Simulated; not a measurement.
Given this structure:

```yaml
crystal:
  lattice:
    - [3.22300, 0.00000, 0.00000]
    - [-1.61150, 2.79120, 0.00000]
    - [0.00000, 0.00000, 3.19100]
  atoms:
    - { symbol: Mo, position: [0.00000, 0.00000, 0.00000] }
    - { symbol: P, position: [0.66667, 0.33333, 0.50000] }
```

Question: Summarise the structure in words.

Answer: Its composition is MoP. The lattice is primitive hexagonal and the space group P-6m2 (No. 187). Type of structure: tungsten carbide (WC) type. Counting shared atoms by their share gives 1 Mo, 1 P, or 2 atoms. Mo bonds to six P in a trigonal prismatic arrangement at 2.45 Å. Around each P lie six Mo in a trigonal prismatic arrangement at 2.45 Å. Some metal-metal contacts may not be counted. The bonds build a three-dimensional framework.

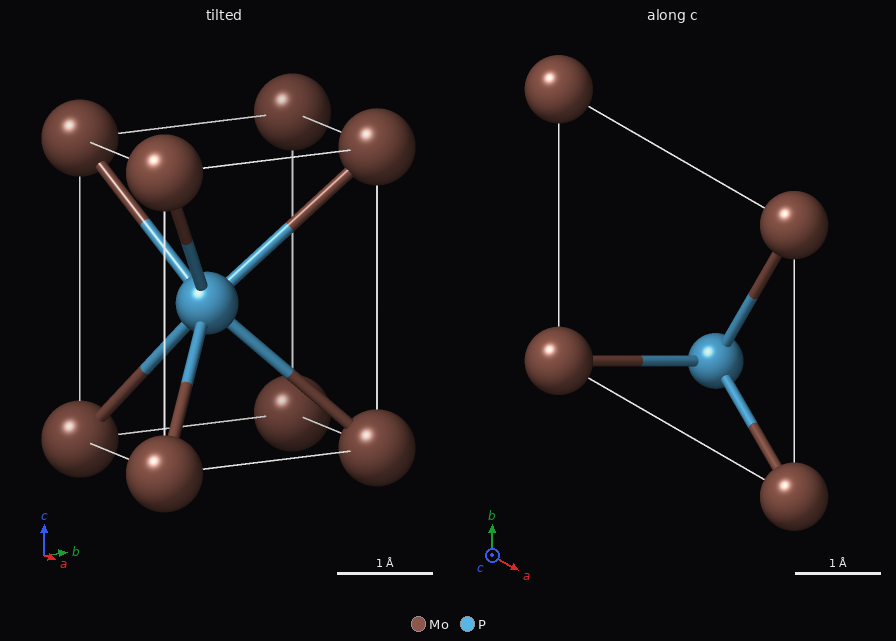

Structure drawing (ball-and-stick), viewed slightly off an axis and along the c axis. Thin lines show the conventional unit cell, with boundary atoms drawn in all their periodic places. Colours: molybdenum brown, phosphorus blue.

The structure was taken from a structure as deposited in the Crystallography Open Database. Earlier steps of the study may have refined or changed the cell and positions. It went into a calculation with the program.

Time and hardware: the run behind this (4 atoms in its input) took 14 s on 2 threads (processor not recorded). The program was a development build.
